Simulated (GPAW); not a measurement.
# Ag (Silver) (Fm-3m) in GPAW: further runs

Aim: see how the results for Ag (Silver) move with the level of theory and the settings. Levels: BLYP+D4, PBEsol, LDA+U. Tasks: equation of state, band structure.

All numbers are computed with GPAW 26.7.0; they aren't measurements. Logs are shortened: lines on timing, memory, paths and dates and some standing lists are left out, and cuts for length are marked. The log counts tension as positive stress, the text compression.

**1. The crystal as given**

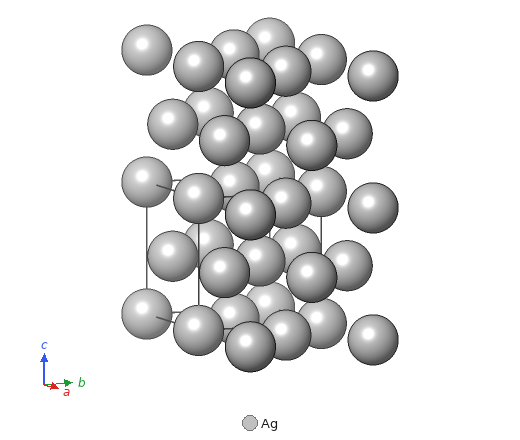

The structure, seen slightly off an axis (silver light grey).

**2. Equation of state, BLYP+D4**

Input file run.py:

```python
import spglib
from ase import Atoms
from ase.calculators.mixing import SumCalculator
from ase.eos import EquationOfState
from ase.io import Trajectory, read
from ase.units import GPa
from dftd4.ase import DFTD4
from gpaw import GPAW, PW, setup_paths

setup_paths.insert(0, '.')

atoms = read('Ag.cif')
cell, positions, numbers = spglib.find_primitive(
    (atoms.cell[:], atoms.get_scaled_positions(), atoms.numbers), symprec=1e-4)
atoms = Atoms(numbers, cell=cell, scaled_positions=positions, pbc=True)

traj = Trajectory('eos.traj', 'w')
volumes, energies = [], []
for x in [0.94, 0.96, 0.98, 1.0, 1.02, 1.04, 1.06]:
    a = atoms.copy()
    a.set_cell(atoms.cell * x**(1 / 3), scale_atoms=True)
    calc = GPAW(mode=PW(600),
                xc='BLYP',
                kpts={'size': (11, 11, 11), 'gamma': True},
                occupations={'name': 'fermi-dirac', 'width': 0.05},
                nbands=18,
                convergence={'density': 1e-05, 'energy': 1e-05},
                eigensolver='davidson',
                maxiter=150,
                txt=f'eos-{x:.2f}.txt')
    a.calc = SumCalculator([calc, DFTD4(method='blyp')])
    energies.append(a.get_potential_energy())
    volumes.append(a.get_volume())
    p = -a.get_stress()[:3].mean() / GPa
    calc.write(f'eos-{x:.2f}.gpw')
    traj.write(a)
    print(f'{x:.2f} {volumes[-1]:10.4f} A^3 {energies[-1]:14.6f} eV {p:9.3f} GPa', flush=True)

v0, e0, B = EquationOfState(volumes, energies, eos='birchmurnaghan').fit()
print(f'V0 = {v0:.4f} A^3, E0 = {e0:.6f} eV, B0 = {B / GPa:.2f} GPa')
```

Input file Ag.cif:

```cif
data_Ag
_cell_length_a 4.08550000
_cell_length_b 4.08550000
_cell_length_c 4.08550000
_cell_angle_alpha 90.00000000
_cell_angle_beta 90.00000000
_cell_angle_gamma 90.00000000
_space_group_name_H-M_alt 'Fm-3m'
_space_group_name_Hall '-F 4 2 3'
_space_group_IT_number 225
loop_
_space_group_symop_operation_xyz
'x,y,z'
'-x,-y,-z'
'-y,x,z'
'y,-x,-z'
'-x,-y,z'
'x,y,-z'
'y,-x,z'
'-y,x,-z'
'x,-y,-z'
'-x,y,z'
'-y,-x,-z'
'y,x,z'
'-x,y,-z'
'x,-y,z'
'y,x,-z'
'-y,-x,z'
'z,x,y'
'-z,-x,-y'
'z,-y,x'
'-z,y,-x'
'z,-x,-y'
'-z,x,y'
'z,y,-x'
'-z,-y,x'
'-z,x,-y'
'z,-x,y'
'-z,-y,-x'
'z,y,x'
'-z,-x,y'
'z,x,-y'
'-z,y,x'
'z,-y,-x'
'y,z,x'
'-y,-z,-x'
'x,z,-y'
'-x,-z,y'
'-y,z,-x'
'y,-z,x'
'-x,z,y'
'x,-z,-y'
'-y,-z,x'
'y,z,-x'
'-x,-z,-y'
'x,z,y'
'y,-z,-x'
'-y,z,x'
'x,-z,y'
'-x,z,-y'
'x,y+1/2,z+1/2'
'-x,-y+1/2,-z+1/2'
'-y,x+1/2,z+1/2'
[... 62 lines left out ...]
'-z+1/2,-x,-y+1/2'
'z+1/2,-y,x+1/2'
'-z+1/2,y,-x+1/2'
'z+1/2,-x,-y+1/2'
'-z+1/2,x,y+1/2'
'z+1/2,y,-x+1/2'
'-z+1/2,-y,x+1/2'
'-z+1/2,x,-y+1/2'
'z+1/2,-x,y+1/2'
'-z+1/2,-y,-x+1/2'
'z+1/2,y,x+1/2'
'-z+1/2,-x,y+1/2'
'z+1/2,x,-y+1/2'
'-z+1/2,y,x+1/2'
'z+1/2,-y,-x+1/2'
'y+1/2,z,x+1/2'
'-y+1/2,-z,-x+1/2'
'x+1/2,z,-y+1/2'
'-x+1/2,-z,y+1/2'
'-y+1/2,z,-x+1/2'
'y+1/2,-z,x+1/2'
'-x+1/2,z,y+1/2'
'x+1/2,-z,-y+1/2'
'-y+1/2,-z,x+1/2'
'y+1/2,z,-x+1/2'
'-x+1/2,-z,-y+1/2'
'x+1/2,z,y+1/2'
'y+1/2,-z,-x+1/2'
'-y+1/2,z,x+1/2'
'x+1/2,-z,y+1/2'
'-x+1/2,z,-y+1/2'
'x+1/2,y+1/2,z'
'-x+1/2,-y+1/2,-z'
'-y+1/2,x+1/2,z'
'y+1/2,-x+1/2,-z'
'-x+1/2,-y+1/2,z'
'x+1/2,y+1/2,-z'
'y+1/2,-x+1/2,z'
'-y+1/2,x+1/2,-z'
'x+1/2,-y+1/2,-z'
'-x+1/2,y+1/2,z'
'-y+1/2,-x+1/2,-z'
'y+1/2,x+1/2,z'
'-x+1/2,y+1/2,-z'
'x+1/2,-y+1/2,z'
'y+1/2,x+1/2,-z'
'-y+1/2,-x+1/2,z'
'z+1/2,x+1/2,y'
'-z+1/2,-x+1/2,-y'
'z+1/2,-y+1/2,x'
'-z+1/2,y+1/2,-x'
'z+1/2,-x+1/2,-y'
'-z+1/2,x+1/2,y'
'z+1/2,y+1/2,-x'
'-z+1/2,-y+1/2,x'
'-z+1/2,x+1/2,-y'
'z+1/2,-x+1/2,y'
'-z+1/2,-y+1/2,-x'
'z+1/2,y+1/2,x'
'-z+1/2,-x+1/2,y'
'z+1/2,x+1/2,-y'
'-z+1/2,y+1/2,x'
'z+1/2,-y+1/2,-x'
'y+1/2,z+1/2,x'
'-y+1/2,-z+1/2,-x'
'x+1/2,z+1/2,-y'
'-x+1/2,-z+1/2,y'
'-y+1/2,z+1/2,-x'
'y+1/2,-z+1/2,x'
'-x+1/2,z+1/2,y'
'x+1/2,-z+1/2,-y'
'-y+1/2,-z+1/2,x'
'y+1/2,z+1/2,-x'
'-x+1/2,-z+1/2,-y'
'x+1/2,z+1/2,y'
'y+1/2,-z+1/2,-x'
'-y+1/2,z+1/2,x'
'x+1/2,-z+1/2,y'
'-x+1/2,z+1/2,-y'
loop_
_atom_site_label
_atom_site_type_symbol
_atom_site_symmetry_multiplicity
_atom_site_Wyckoff_symbol
_atom_site_fract_x
_atom_site_fract_y
_atom_site_fract_z
_atom_site_occupancy
Ag1 Ag 4 a 0.0000000000 0.0000000000 0.0000000000 1
```

Potentials or basis: PAW data sets generated in the run's folder for this functional, pw.

Command:

```console
> gpaw-setup -f BLYP Ag
> OMP_NUM_THREADS=1 python run.py
```

The log of the run:

```text
__  _  _
 | _ |_)|_||  |
 |__||  | ||/\| - 26.7.0

Input parameters:
  mode=PW(ecut=600.0),
  convergence={'density': 1e-05, 'energy': 1e-05},
  eigensolver=Davidson(niter=2),
  kpts=MonkhorstPack(size=(11, 11, 11), gamma=True),
  maxiter=150,
  nbands=18,
  occupations=Occupations(name='fermi-dirac', width=0.05),
  xc=XC(name='BLYP')

Diagonalizing LCAO Hamiltonian
Converting LCAO to pw mode

       Ag

Atoms  # Å, Bohr magnetons
|   | symbol |        x |        y |        z |    initial magnetic moments |
|---|--------|----------|----------|----------|-----------------------------|
| 0 |     Ag | 0.000000 | 0.000000 | 0.000000 | ( 0.0000,  0.0000,  0.0000) |

Unit cell  # Å
| periodic |        x |        y |        z |  lengths |    angles |
|----------|----------|----------|----------|----------|-----------|
|      yes | 0.000000 | 2.015142 | 2.015142 | 2.849841 | 60.000000 |
|      yes | 2.015142 | 0.000000 | 2.015142 | 2.849841 | 60.000000 |
|      yes | 2.015142 | 2.015142 | 0.000000 | 2.849841 | 60.000000 |

Number of symmetries: 48
Symmetry operations  # r_c * U_cc + t_c -> r_c
|    | kind |            matrix            |
|----|------|------------------------------|
|  0 |  σ   |  1, 0, 0,  1, 0,-1,  1,-1, 0 |
|  1 |  C2  |  1, 0, 0,  1,-1, 0,  1, 0,-1 |
|  2 |  E   |  1, 0, 0,  0, 1, 0,  0, 0, 1 |
|  3 |  σ   |  1, 0, 0,  0, 0, 1,  0, 1, 0 |
|  4 |  C4  |  1, 0,-1,  1, 0, 0,  1,-1, 0 |
|  5 |  S6  |  1, 0,-1,  1,-1, 0,  1, 0, 0 |
|  6 |  σ   |  1, 0,-1,  0, 1,-1,  0, 0,-1 |
|  7 |  C3  |  1, 0,-1,  0, 0,-1,  0, 1,-1 |
|  8 |  S6  |  1,-1, 0,  1, 0, 0,  1, 0,-1 |
|  9 |  C4  |  1,-1, 0,  1, 0,-1,  1, 0, 0 |
| 10 |  C3  |  1,-1, 0,  0,-1, 1,  0,-1, 0 |
| 11 |  σ   |  1,-1, 0,  0,-1, 0,  0,-1, 1 |
| 12 |  σ   |  0, 1, 0,  1, 0, 0,  0, 0, 1 |
| 13 |  C4  |  0, 1, 0,  0, 1,-1, -1, 1, 0 |
| 14 |  C3  |  0, 1, 0,  0, 0, 1,  1, 0, 0 |
| 15 |  S6  |  0, 1, 0, -1, 1, 0,  0, 1,-1 |
| 16 |  C2  |  0, 1,-1,  1, 0,-1,  0, 0,-1 |
| 17 |  σ   |  0, 1,-1,  0, 1, 0, -1, 1, 0 |
| 18 |  S4  |  0, 1,-1,  0, 0,-1,  1, 0,-1 |
| 19 |  C4  |  0, 1,-1, -1, 1, 0,  0, 1, 0 |
| 20 |  C3  |  0, 0, 1,  1, 0, 0,  0, 1, 0 |
| 21 |  σ   |  0, 0, 1,  0, 1, 0,  1, 0, 0 |
| 22 |  S6  |  0, 0, 1,  0,-1, 1, -1, 0, 1 |
| 23 |  C4  |  0, 0, 1, -1, 0, 1,  0,-1, 1 |
| 24 |  S4  |  0, 0,-1,  1, 0,-1,  0, 1,-1 |
| 25 |  C3  |  0, 0,-1,  0, 1,-1,  1, 0,-1 |
| 26 |  C2  |  0, 0,-1,  0,-1, 0, -1, 0, 0 |
| 27 |  S6  |  0, 0,-1, -1, 0, 0,  0,-1, 0 |
| 28 |  S4  |  0,-1, 1,  1,-1, 0,  0,-1, 0 |
| 29 |  C4  |  0,-1, 1,  0, 0, 1, -1, 0, 1 |
| 30 |  C2  |  0,-1, 1,  0,-1, 0,  1,-1, 0 |
| 31 |  σ   |  0,-1, 1, -1, 0, 1,  0, 0, 1 |
| 32 |  C3  |  0,-1, 0,  1,-1, 0,  0,-1, 1 |
| 33 |  S6  |  0,-1, 0,  0, 0,-1, -1, 0, 0 |
| 34 |  S4  |  0,-1, 0,  0,-1, 1,  1,-1, 0 |
| 35 |  C2  |  0,-1, 0, -1, 0, 0,  0, 0,-1 |
| 36 |  C2  | -1, 1, 0,  0, 1, 0,  0, 1,-1 |
| 37 |  S6  | -1, 1, 0,  0, 1,-1,  0, 1, 0 |
| 38 |  S4  | -1, 1, 0, -1, 0, 1, -1, 0, 0 |
| 39 |  C3  | -1, 1, 0, -1, 0, 0, -1, 0, 1 |
| 40 |  S6  | -1, 0, 1,  0, 0, 1,  0,-1, 1 |
| 41 |  C2  | -1, 0, 1,  0,-1, 1,  0, 0, 1 |
| 42 |  C3  | -1, 0, 1, -1, 1, 0, -1, 0, 0 |
| 43 |  S4  | -1, 0, 1, -1, 0, 0, -1, 1, 0 |
| 44 |  C2  | -1, 0, 0,  0, 0,-1,  0,-1, 0 |
| 45 |  i   | -1, 0, 0,  0,-1, 0,  0, 0,-1 |
| 46 |  σ   | -1, 0, 0, -1, 1, 0, -1, 0, 1 |
| 47 |  C2  | -1, 0, 0, -1, 0, 1, -1, 1, 0 |

BZ-sampling:
  Number of BZ points: 1331
  Number of IBZ points: 56

  Monkhorst-Pack size: [11, 11, 11]
  Monkhorst-Pack shift: [0, 0, 0]

K-points  # in reciprocal-cell coordinates
|     |                                coordinates |     weight |
|-----|--------------------------------------------|------------|
|   0 | (  0.00000000,   0.00000000,   0.00000000) | 0.00075131 |
|   1 | (  0.09090909,   0.09090909,   0.00000000) | 0.00450789 |
|   2 | (  0.09090909,   0.09090909,   0.09090909) | 0.00601052 |
|   3 | (  0.18181818,   0.09090909,   0.09090909) | 0.00901578 |
|   4 | (  0.18181818,   0.18181818,   0.00000000) | 0.00450789 |
|   5 | (  0.18181818,   0.18181818,   0.09090909) | 0.01803156 |
|   6 | (  0.18181818,   0.18181818,   0.18181818) | 0.00601052 |
|   7 | (  0.27272727,   0.18181818,   0.09090909) | 0.01803156 |
|   8 | (  0.27272727,   0.18181818,   0.18181818) | 0.01803156 |
|   9 | (  0.27272727,   0.27272727,   0.00000000) | 0.00450789 |
| ... |                                            |            |
|  55 | (  0.45454545,   0.45454545,   0.45454545) | 0.00601052 |

Plane wave coefficients: 560
Cutoff: 600.0 eV

Spin-components: 1 (collinear spins)
Bands:           18
Projectors:      6
Spin-degeneracy: 2
Datatype:        complex128

Parallelization:
  kpt:    1
  domain: 1
  band:   1

Density:
  Valence electrons: 17.0
  Components: 1
  Grid points: [18 18 18]
  Charge: 0.0  # |e|

Potential:
  Grid points: [18 18 18]

species:
  Ag:
    name:    Silver
    Z:       47.0
    valence: 17
    core:    30
    charge:  0.0  # [|e|]
    compensation charges:
      type: gauss
      rc: 0.40  # [Å]
      lmax: 2
    cutoffs:
      filter: 2.35  # [Å]
      core: 2.19  # [Å]
    projectors
    | kind |    occ | energy [eV] | rcut [Å] |
    |------|--------|-------------|----------|
    |   5s |  1.000 |      -4.450 |    1.286 |
    |   4p |  6.000 |     -58.459 |    1.328 |
    |   5p |  0.000 |      -0.776 |    1.328 |
    |   4d | 10.000 |      -7.338 |    1.180 |
    |    s |        |      22.762 |    1.286 |
    |    d |        |      19.874 |    1.180 |

    Using partial waves for Ag as LCAO basis

Reference energy: -144613.687759  # eV

eigensolver:
  Davidson
  Converge bands: occupied
  niter=2

density mixing:
  MSR1-Mixer
  Pratt-step length: 0.05
  Maximum mixing coefficient: 0.75
  Old densities: 10
  SVD Regularization: 0.005
  Good broyden scale: 1.0
  Trust region scale: 1.0
  Backstep threshold: 4.0
  History deletion threshold: 6.0
  Fourier metric: weight=20.0, sigma=0.015

occupation numbers:
  Fermi-Dirac:
    width: 0.0500  # eV

poisson solver:
  ecut: 4800.0  # eV

xc functional:
  name: BLYP with 2 nearest neighbor stencil

convergence criteria:
- Maximum integral of absolute [dens]ity change: 1e-05 electrons / valence electron
- Maximum [total energy] change in last 3 cyles: 1e-05 eV / valence electron
- Maximum integral of absolute [eigenst]ate change: 4e-08 eV^2 / valence electron
maximum number of iterations: 150

SCF iterations
|iter     | |      energy | eigst |  dens |
|---------|-|-------------|-------|-------|
|iter:   1| |   -2.277848 | -0.58 |       |
|iter:   2| |   -2.230531 | -2.84 | -1.39 |
|iter:   3| |   -2.075998 | -3.22 | -1.44 |
|iter:   4| |   -2.071767 | -4.42 | -2.28 |
|iter:   5| |   -2.070497 | -4.52 | -2.49 |
|iter:   6| |   -2.070499 | -6.21 | -3.99 |
|iter:   7| |   -2.070499c| -7.34 | -4.23 |
|iter:   8| |   -2.070499c| -8.69c| -5.03c|

Converged in 8 steps
Energy contributions relative to reference atoms: (reference = -144613.687759)

Energy contributions:
  Kinetic:           6.022298
  Coulomb:          -5.944654
  Zero:              0.053321
  External:          0.000000
  Xc:               -2.200065
  Entropy:          -0.002800
  Spinorbit:         0.000000
  ----------------------------
  Free energy:      -2.071900
  Extrapolated:     -2.070499

dipole moment: (-12.622213, -12.622213, -12.622213)  # |e|*Ang

Fermi level: 9.660
Eigenvalues  # (at kpt = [0.000, 0.000, 0.000])
| band index |      eig [eV] | occ [0-2] |
|------------|---------------|-----------|
|          0 |       -46.167 |     2.000 |
|          1 |       -46.167 |     2.000 |
|          2 |       -46.167 |     2.000 |
|          3 |         1.331 |     2.000 |
|          4 |         4.326 |     2.000 |
|          5 |         4.326 |     2.000 |
|          6 |         4.326 |     2.000 |
|          7 |         5.436 |     2.000 |
|          8 |         5.436 |     2.000 |
|          9 |        25.989 |     0.000 |
|         10 |        29.664 |     0.000 |
|         11 |        29.664 |     0.000 |
|         12 |        29.664 |     0.000 |
|         13 |        34.677 |     0.000 |
|         14 |        35.441 |     0.000 |
|         15 |        35.441 |     0.000 |
|         16 |        35.441 |     0.000 |
|         17 |        40.658 |     0.000 |

No gap
No difference between direct/indirect transitions

Stress tensor  # eV/Ang^3
|         x |         y |         z |
|-----------|-----------|-----------|
| -0.111886 | -0.000000 |  0.000000 |
| -0.000000 | -0.111886 |  0.000000 |
|  0.000000 |  0.000000 | -0.111886 |

# Writing to eos-0.96.gpw (mode='')
```

It took 64 s on 1 thread of Arm Neoverse V2, shared host; peak memory 0.22 GiB.

What came out:

```yaml
Equilibrium_volume: "17.37 Å³/atom (rough: see the caveat)"
Bulk_modulus: 98 GPa (rough)
```

Energy against volume, from the lowest point:
```
volume (Å³/atom)  energy (meV/atom)
          16.025              39.96
          16.366              20.87
          16.707               8.71
          17.048               2.01
          17.389               0.00
          17.730               2.13
          18.071               7.85
```

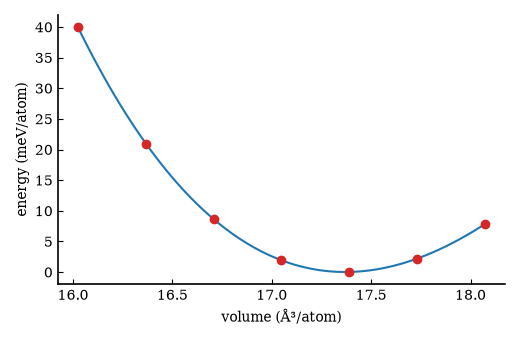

Energy against volume with the fitted curve.

Caveat: the fit is doubtful: noisy points or a state that changes with volume.

[end of part 1 of 2]
